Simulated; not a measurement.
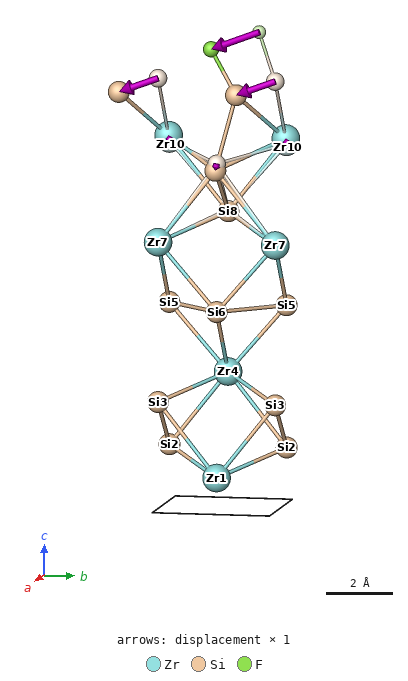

A constrained relaxation of a slab of composition Zr₄Si₇F (cut from the Cmcm phase). The starting structure is drawn faded, the final one solid; purple arrows show the displacements, at their true length.

The picture is a ball-and-stick view of the cell of the calculation, outlined in the plane, without the vacuum, seen slightly off an axis.

Case: SiF put at a hollow Zr-Zr site. The slab is the (0 1 0) face of ZrSi2 with SiF on it. 4 atoms are held fixed.

Level of theory: DFT PBEsol, scalar-relativistic, plane waves, PAW.

Input
```yaml
crystal:
  lattice:
    - [3.6567655742, 0.0, 0.0]
    - [0.0, 3.6742585514, 0.0]
    - [0.0, 0.0, 30.8835492275]
  atoms:
    - { symbol: Zr, position: [0.75, 0.5, 0.2752274338] }
    - { symbol: Si, position: [0.25, 0.0, 0.2991673142] }
    - { symbol: Si, position: [0.75, 0.0, 0.3500651965] }
    - { symbol: Zr, position: [0.25, 0.5, 0.3740050769] }
    - { symbol: Si, position: [0.25, 0.0, 0.4428993385] }
    - { symbol: Si, position: [0.75, 0.5, 0.4424524948] }
    - { symbol: Zr, position: [0.75, 0.0, 0.5107042084] }
    - { symbol: Si, position: [0.25, 0.5, 0.537261935] }
    - { symbol: Si, position: [0.75, 0.5, 0.5913746572] }
    - { symbol: Zr, position: [0.25, 0.0, 0.6047126073] }
    - { symbol: Si, position: [0.75, 1.0, 0.6759479431] }
    - { symbol: F, position: [0.8012181581, 0.8738259263, 0.7261364751] }
basis:
  ecutwfc: 420
kpoints:
  mp_grid: { grid: [8, 8, 1] }
hamiltonian:
  xc: pbesol
scf:
  occupations: { method: gaussian, width: 0.1 }
output:
  forces: true
  eigenvalues: true
  write_density: true
  write_potential: true
  elf: true
  volumetric_format: npy
relax:
  adjacent_minimum: "off"
  f_tol: 0.03
  max_steps: 70
  constraints: [{ sites: [0, 1, 2, 3] }]
efield:
  axis: 3
  dipole_correction: true
  ramp_width: 0.04
```

Launched with:
```bash
dft run input.yaml --threads 4 --pin off --max-ram 10240MiB --backend cpu --events-out ev --progress --plain --runs-dir out
```

**What happened in the run?**

After 13 geometry steps the energy has fallen by 0.641 eV per cell of the calculation. The largest force component left free by the constraints goes from 1.8 to 0.0048 eV/Å. The atom that moves furthest is F12 (1.67 Å at 69° to the normal (−c side)). Largest moves by element: F 1.67 Å, Si 1.31 Å, Zr 0.17 Å. The cell doesn't change. Some distances before and after: Si9–Si11 3.193 → 2.452 Å, Zr7–Si9 3.095 → 2.896 Å, Si8–Zr10 2.777 → 2.975 Å, Zr10–Si11 2.861 → 2.695 Å. Among the angles between lasting bonds that change: Zr10–Si11–F12 143.7° → 136.6°, Zr10–Si11–Zr10 79.5° → 85.5°, Zr10–Si11–F12 131.2° → 136.6°.

Limits of the set-up: the cell has an odd number of electrons but was run without spin polarisation; the periodic images lie only 3.7 Å apart, so the values are limited by the cell's size.

Run time: the PBEsol relaxation behind this (12 atoms in its input) took 9 min of wall time on 4 threads of AMD EPYC 7R43 (Zen 3), with a peak memory of 1.2 GiB. The host was shared, and the program was a development build.
